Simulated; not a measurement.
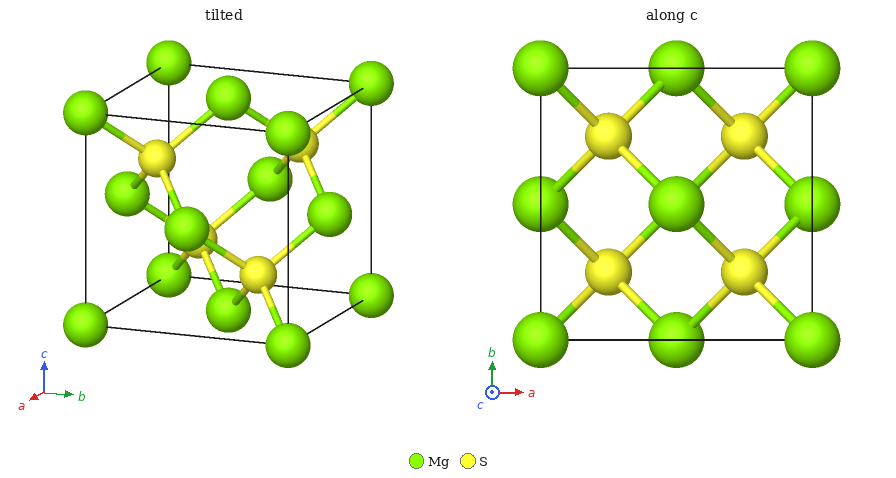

The structure above is drawn in ball-and-stick style and viewed slightly off an axis and along the c axis. The frame is the conventional unit cell; atoms at its boundary are shown with their periodic copies.

MgS, zinc blende (sphalerite type), space group F-43m (No. 216), a = 5.697 Å, b = 5.697 Å, c = 5.697 Å, α = 90.00°, β = 90.00°, γ = 90.00°. The structure comes from a structure listed in the Materials Project. Earlier steps of the study may have refined or changed the cell and positions. It went into a calculation with the program.

This one geometry was computed with an electronic-structure code (DFT, plane waves, PAW) at three levels of theory: r2SCAN, PBEsol and PBE.

**How does the band gap change with the level of theory?**

PBEsol: a gap of 3.20 eV, direct; PBE: a gap of 3.37 eV, direct; r2SCAN: a gap of 4.04 eV, direct.

**Collect the results in a table.**

| level | cutoff (eV) | k-mesh of the run's cell | gap (eV) | pressure (GPa) |
| --- | --- | --- | --- | --- |
| r2SCAN | 500 | 8×8×8 | 4.04 | -1.1 |
| PBEsol | 420 | 8×8×8 | 3.20 | -1.3 |
| PBE | 420 | 8×8×8 | 3.37 | 0.0 |

Gaps are taken on the k-mesh, the band path or extra points of each run.

Wall times with 2 atoms in the input: PBE single point, 26 s; PBEsol single point, 27 s; r2SCAN single point, 38 s. They ran on one thread of Arm Neoverse N1. This isn't a like-for-like benchmark. The hosts were shared, so the times are rough. The program was a development build.
